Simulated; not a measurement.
**What a change does: band-structure calculation on KBr**

System: KBr (Fm-3m, 2 atoms in the cell).
Method of run 1: DFT LDA, scalar-relativistic, plane waves, PAW, no spin polarisation.

The structure derives from an entry of the Crystallography Open Database. Text and figures count atoms from 1; the logs count them from 0 in places.

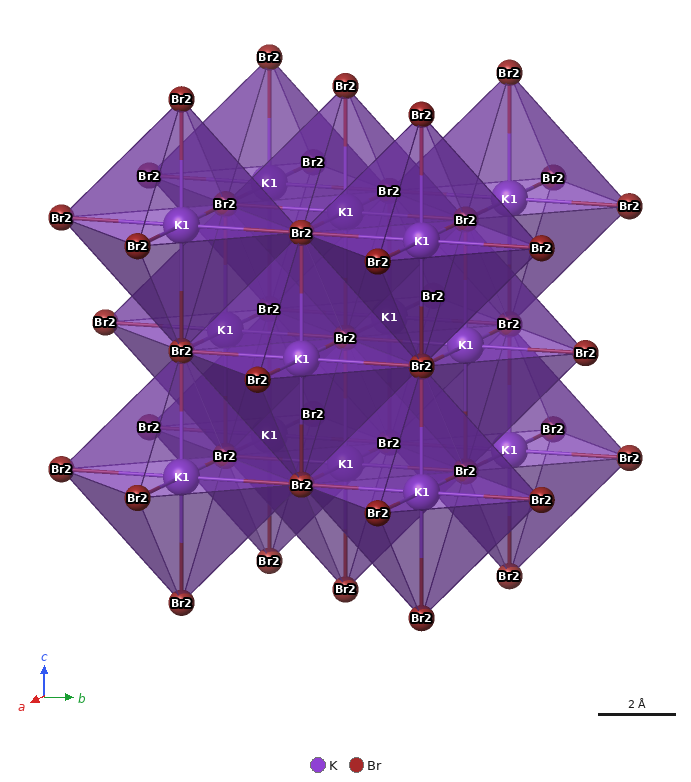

Figure 1. The structure as given in the input (polyhedral view of the cell 4 times as large as that of the calculation, set on its symmetry axes, seen slightly off an axis; polyhedra are completed across the faces of the cell; atoms are numbered from 1 in the order of the input). An atom can appear more than once, as a periodic image.

### Input file, run 1
```yaml
crystal:
  lattice:
    - [0.0, 3.3504479376, 3.3504479376]
    - [3.3504479376, 0.0, 3.3504479376]
    - [3.3504479376, 3.3504479376, 0.0]
  atoms:
    - { symbol: K, position: [0.0, 0.0, 0.0] }
    - { symbol: Br, position: [0.5, 0.5, 0.5] }
basis:
  ecutwfc: 420
kpoints:
  mp_grid: { grid: [6, 6, 6] }
  band_path:
    path:
      - [[0.0, 0.0, 0.0], [0.5, 0.0, 0.5], [0.625, 0.25, 0.625]]
      - [[0.375, 0.375, 0.75], [0.0, 0.0, 0.0], [0.5, 0.5, 0.5], [0.5, 0.25, 0.75], [0.5, 0.0, 0.5]]
    npoints: 14
hamiltonian:
  xc: lda
scf:
  occupations: { method: gaussian, width: 0.02 }
  n_extra_bands: 6
output:
  forces: true
  stress: true
  eigenvalues: true
  populations: true
  dos: { projected: true, de: 0.02, nscf_kmesh: { grid: [9, 9, 9] } }
  bader: true
  write_density: true
  write_potential: true
  elf: true
  volumetric_format: npy
```

Launched with:
```bash
dft run input.yaml --threads 1 --pin off --max-ram 2560MiB --backend cpu --events-out ev --progress --plain --runs-dir out
```

Hardware: 1 thread of Arm Neoverse V1, 24 GiB of memory available, shared host.

### Output, shortened to warnings, some set-up lines, iterations and results (run 1)
```
Basis set: ecut = 420 eV, 1459 PW (Γ)
Symmetry: 48 space group operations
k-points: 16 of 216
Initial density: superposition of atomic densities (neutral atoms: chi_scale 0, normalization atom), corrected by the library's trained network
[...]
SCF iter   1: F=—  HF=-4193.560709 eV  |F-HF|=—  |Δ(HF+E_count)|=         —  Δρ=4.51e-3  dr2=9.20e-3  ethr=1.77e-3  ⟨swp⟩=6.6  Hψ=1510  notcnv=0
SCF iter   2: F=—  HF=-4193.557938 eV  |F-HF|=—  |Δ(HF+E_count)|=   2.77e-3  Δρ=2.20e-3  dr2=1.82e-3  ethr=5.75e-5  ⟨swp⟩=2.8  Hψ=500  notcnv=0  defer=24
SCF iter   3: F=—  HF=-4193.557484 eV  |F-HF|=—  |Δ(HF+E_count)|=   4.54e-4  Δρ=2.20e-4  dr2=3.96e-5  ethr=1.14e-5  ⟨swp⟩=1.0  Hψ=199  notcnv=0  defer=24
SCF iter   4: F=—  HF=-4193.557472 eV  |F-HF|=—  |Δ(HF+E_count)|=   1.16e-5  Δρ=5.49e-5  dr2=4.13e-6  ethr=2.47e-7  ⟨swp⟩=2.1  Hψ=320  notcnv=0  defer=24
SCF iter   5: F=-4193.557471 eV  HF=-4193.557471 eV  |F-HF|=7.78e-9  |Δ(HF+E_count)|=   1.39e-6  Δρ=1.40e-5  dr2=3.66e-8  ethr=2.58e-8  ⟨swp⟩=2.2  Hψ=265  notcnv=0  defer=24
SCF iter   6: F=-4193.557471 eV  HF=-4193.557471 eV  |F-HF|=2.66e-8  |Δ(HF+E_count)|=   6.93e-9  Δρ=5.44e-6  dr2=3.32e-8  ethr=2.28e-10  ⟨swp⟩=10.1  Hψ=1459  notcnv=0
SCF 1 converged in 6 iterations: F = -4193.557471 eV  dr2 = 3.32e-8
NSCF: frozen V_eff on 86 k-points
NSCF: frozen V_eff on 35 k-points
SCF converged after 6 iterations
Free energy (F): -4193.557471 eV
Harris-Foulkes:  -4193.557471 eV  (|F-HF|=2.66e-8)
Internal energy: -4193.557471 eV  (E = F + TS)
E sigma→0 (E₀):  -4193.557471 eV
Fermi energy:    2.448160 eV
--- Per-component energies (eV) ---
  E_band       = -142.172237
  E_kinetic    = 387.288652
  E_local      = -860.104341  (includes V_loc(G=0)·N_el)
  E_nonlocal   = 86.951306
  E_hartree    = 277.375938
  E_xc         = -394.334529
  E_vxc        = -268.548146  (∫ρ·V_xc dr)
  E_paw        = -2903.258103  (= ΣΔE_a)
  E_vpaw       = -42.513898  (= ΣTr[D̂ρ^β])
  E_aug_tail   = -0.000004  (compensation charges beyond the density's cutoff)
  E_ewald      = -787.940401
  E_core_change = 0.464011  (= ΣΔE_core)
  E_smearing   = -0.000000  (= −TS)
  E_closure    = 0.000000  (closes the sum)
  Σ components = -4193.557471   (vs F -4193.557471, Δ=0.00e0)
--- Forces (eV/Å), atoms counted from 1 ---
  atom   1  K     -0.00000000     0.00000000    -0.00000000
  atom   2  Br     0.00000000    -0.00000000     0.00000000
  max |Σ_I F_I| component: 1.94e-29 eV/Å
--- Stress (GPa, compression-positive) ---
       -2.099704      -0.000000       0.000000
        0.000000      -2.099704       0.000000
       -0.000000       0.000000      -2.099704
  P = ⅓ Tr σ = -2.0997 GPa (-20.997 kbar)
--- Löwdin populations: 2 sites ---
  site symbol       q [e]
     0      K      8.2986
     1     Br      7.6440
  spilling = 0.003588 (of n_electrons = 16.000000)
--- Bader charges: 2 sites ---
  site symbol  charge [e]  shift [e]
     0      K      0.8162     0.0000
     1     Br     -0.8162     0.0000
  estimated error of the sums over rays = 1.2e-4 e
```

The input of run 2 differs as follows (lines with − go, lines with + come):
```diff
-  xc: lda
+  xc: pbe
```

Predict how the results change.

The total energies belong to different methods, so their difference says nothing on which is more stable or more accurate. The gap on the mesh goes from 3.92 to 4.32 eV. The pressure goes from −2.10 to 0.03 GPa. The functional changes from LDA to PBE. Along LDA, PBEsol, PBE and RPBE the binding weakens and the preferred volume grows, so the same cell is under more pressure with the later ones. The number of SCF iterations is the same.

### Output, shortened to warnings, some set-up lines, iterations and results (run 2)
```
Basis set: ecut = 420 eV, 1459 PW (Γ), exchange–correlation on 64×64×64 points (8 copies of the dense FFT grid, shifted against one another)
Symmetry: 48 space group operations
k-points: 16 of 216
Initial density: superposition of atomic densities (neutral atoms: chi_scale 0, normalization atom), corrected by the library's trained network
[...]
SCF iter   1: F=—  HF=-4324.504091 eV  |F-HF|=—  |Δ(HF+E_count)|=         —  Δρ=1.79e-4  dr2=1.87e-5  ethr=1.77e-3  ⟨swp⟩=7.5  Hψ=1535  notcnv=0
SCF iter   2: F=—  HF=-4324.504004 eV  |F-HF|=—  |Δ(HF+E_count)|=   8.77e-5  Δρ=1.60e-4  dr2=2.83e-5  ethr=1.17e-7  ⟨swp⟩=3.4  Hψ=649  notcnv=0  defer=8
SCF iter   3: F=—  HF=-4324.504006 eV  |F-HF|=—  |Δ(HF+E_count)|=   1.92e-6  Δρ=7.84e-5  dr2=4.87e-6  ethr=1.17e-7  ⟨swp⟩=2.0  Hψ=245  notcnv=0  defer=8
SCF iter   4: F=—  HF=-4324.504015 eV  |F-HF|=—  |Δ(HF+E_count)|=   9.85e-6  Δρ=3.28e-5  dr2=1.39e-6  ethr=3.04e-8  ⟨swp⟩=2.0  Hψ=311  notcnv=0  defer=8
SCF iter   5: F=—  HF=-4324.504015 eV  |F-HF|=—  |Δ(HF+E_count)|=   2.30e-7  Δρ=1.43e-5  dr2=2.51e-7  ethr=8.66e-9  ⟨swp⟩=2.0  Hψ=246  notcnv=0  defer=8
SCF iter   6: F=-4324.504015 eV  HF=-4324.504015 eV  |F-HF|=4.51e-8  |Δ(HF+E_count)|=   6.38e-8  Δρ=6.70e-6  dr2=5.51e-8  ethr=6.25e-10  ⟨swp⟩=11.4  Hψ=1402  notcnv=0
SCF 1 converged in 6 iterations: F = -4324.504015 eV  dr2 = 5.51e-8
NSCF: frozen V_eff on 86 k-points
NSCF: frozen V_eff on 35 k-points
SCF converged after 6 iterations
Free energy (F): -4324.504015 eV
Harris-Foulkes:  -4324.504015 eV  (|F-HF|=4.51e-8)
Internal energy: -4324.504015 eV  (E = F + TS)
E sigma→0 (E₀):  -4324.504015 eV
Fermi energy:    2.927989 eV
--- Per-component energies (eV) ---
  E_band       = -138.741808
  E_kinetic    = 387.953937
  E_local      = -857.268147  (includes V_loc(G=0)·N_el)
  E_nonlocal   = 82.774806
  E_hartree    = 278.742457
  E_xc         = -400.403809
  E_vxc        = -269.347989  (∫ρ·V_xc dr)
  E_paw        = -3028.362855  (= ΣΔE_a)
  E_vpaw       = -40.336458  (= ΣTr[D̂ρ^β])
  E_aug_tail   = -0.000004  (compensation charges beyond the density's cutoff)
  E_ewald      = -787.940401
  E_smearing   = -0.000000  (= −TS)
  E_closure    = 0.000000  (closes the sum)
  Σ components = -4324.504015   (vs F -4324.504015, Δ=0.00e0)
--- Forces (eV/Å), atoms counted from 1 ---
  atom   1  K     -0.00000000     0.00000000     0.00000000
  atom   2  Br     0.00000000     0.00000000     0.00000000
  max |Σ_I F_I| component: 1.66e-29 eV/Å
--- Stress (GPa, compression-positive) ---
        0.027966       0.000000      -0.000000
       -0.000000       0.027966      -0.000000
        0.000000       0.000000       0.027966
  P = ⅓ Tr σ = 0.0280 GPa (0.280 kbar)
--- Löwdin populations: 2 sites ---
  site symbol       q [e]
     0      K      8.2840
     1     Br      7.6657
  spilling = 0.003148 (of n_electrons = 16.000000)
--- Bader charges: 2 sites ---
  site symbol  charge [e]  shift [e]
     0      K      0.8337     0.0000
     1     Br     -0.8337     0.0000
  estimated error of the sums over rays = 9.5e-5 e
```

### The two runs side by side

```csv
quantity,run 1,run 2
outcome,converged,converged
free energy per atom (eV),−2096.7787,−2162.2520
gap on the mesh (eV),3.92,4.32
pressure (GPa),−2.10,0.03
largest force (eV/Å),0.000,0.000
SCF iterations,6,6
irreducible k-points,16,16
plane waves at Γ,1459,1459
wall time (shared host),10 s,9.8 s
```
